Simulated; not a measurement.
System: WS₂, space group R3m (No. 160).

The given structure:
```yaml
crystal:
  lattice:
    - [1.57380, 0.90864, 6.37046]
    - [-1.57380, 0.90864, 6.37046]
    - [0.00000, -1.81727, 6.37046]
  atoms:
    - { symbol: W, position: [0.99933, 0.99933, 0.99933] }
    - { symbol: S, position: [0.74796, 0.74796, 0.74796] }
    - { symbol: S, position: [0.58401, 0.58401, 0.58401] }
```

Computed with an electronic-structure code: biaxial strain in the xy plane and strain along z of a crystal, fractional coordinates fixed, by plane-wave density functional theory with PAW datasets, free energies less that of the undisturbed cell. Level: PBEsol, no spin polarisation.

- wave cutoff: 420 eV
- k mesh: 12×12×12
- occupations: Gaussian
- smearing width: 0.05 eV
- k shift: (0, 0, 0) (mesh steps)
- start: relaxed

What does the calculation give for the map of the energy change over strain zz and strain xx = yy? The grid: strain zz −0.03, −0.015, 0, 0.015, 0.03 ; strain xx = yy −0.03, −0.015, 0, 0.015, 0.03.

At the origin the energy is lower than all eight neighbouring grid points, so a minimum lies at or close to the given structure. The energy change is least, 0.00 meV/atom, at strain zz of 0 and strain xx = yy of 0, and largest, 83.66 meV/atom, at strain zz of −0.03 and strain xx = yy of −0.03. Near the origin the softest direction lies along strain zz, turned by about 22° so that strain xx = yy takes the opposite sign; the curvature across the valley is 4.0 times that along it.

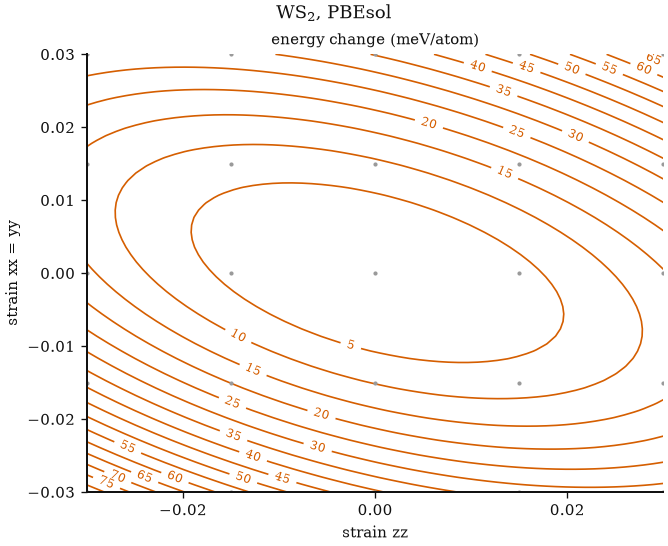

Time and hardware: 25 of the runs behind this (PBEsol single point; inputs of 3 atoms) needed 5 to 9.2 s of wall time each (median 6.5 s), on 2 threads of Intel Xeon 6975P-C (Granite Rapids). Launch command: `dft run input.yaml --threads 2 --pin off --max-ram 5120MiB --backend cpu --events-out ev --progress --plain --runs-dir out`. The hosts were shared, so the times are rough. The program was a development build.
